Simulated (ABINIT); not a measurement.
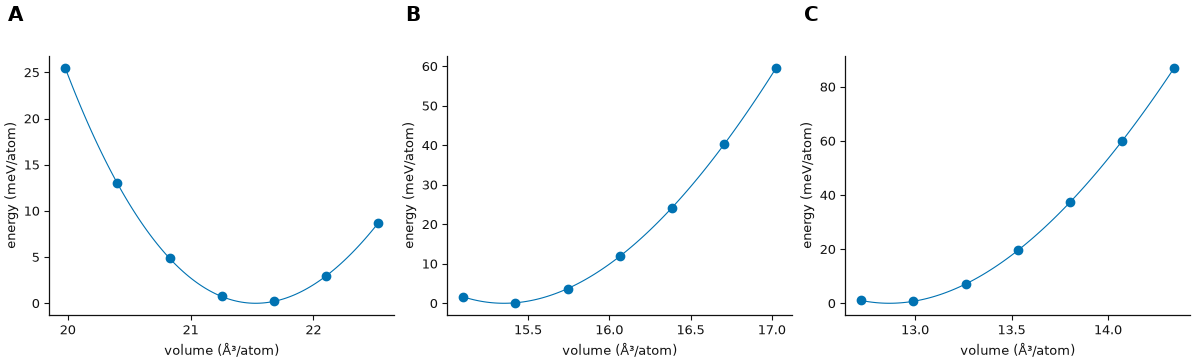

Each panel shows the energy against volume for one of these solids: BeTe, F-43m (No. 216); LuN, Fm-3m (No. 225); TiAl, Pm-3m (No. 221).

Calculation (ABINIT 10.8.3): plane-wave DFT, no spin polarisation; energies at scaled volumes of the given cell, shape and fractions fixed, counted from the fit's minimum, third-order Birch-Murnaghan fit. Level: LDA.

### Which panel belongs to which solid?

A is BeTe (energy from 0.20 meV/atom to 25.52 meV/atom, V0 21.53 Å³/atom, B0 64.8 GPa); B is TiAl (energy from 0.13 meV/atom to 59.67 meV/atom, V0 15.35 Å³/atom, B0 124 GPa); C is LuN (energy from 0.72 meV/atom to 87.11 meV/atom, V0 12.87 Å³/atom, B0 198 GPa).

For BeTe, limits of the calculation: pressures at fixed basis lie under the slope of the energies.

For LuN, limits of the calculation: pressures at fixed basis lie under the slope of the energies.

For TiAl, limits of the calculation: pressures at fixed basis lie under the slope of the energies.

Cost: 3 timed runs behind this (LDA equation of state; inputs of 2 atoms) took 45 s to 14 min of wall time each, on one thread of Arm Neoverse V1. Launch command: `abinit run.abi > log 2>&1`. The hosts were shared, so the times are rough.
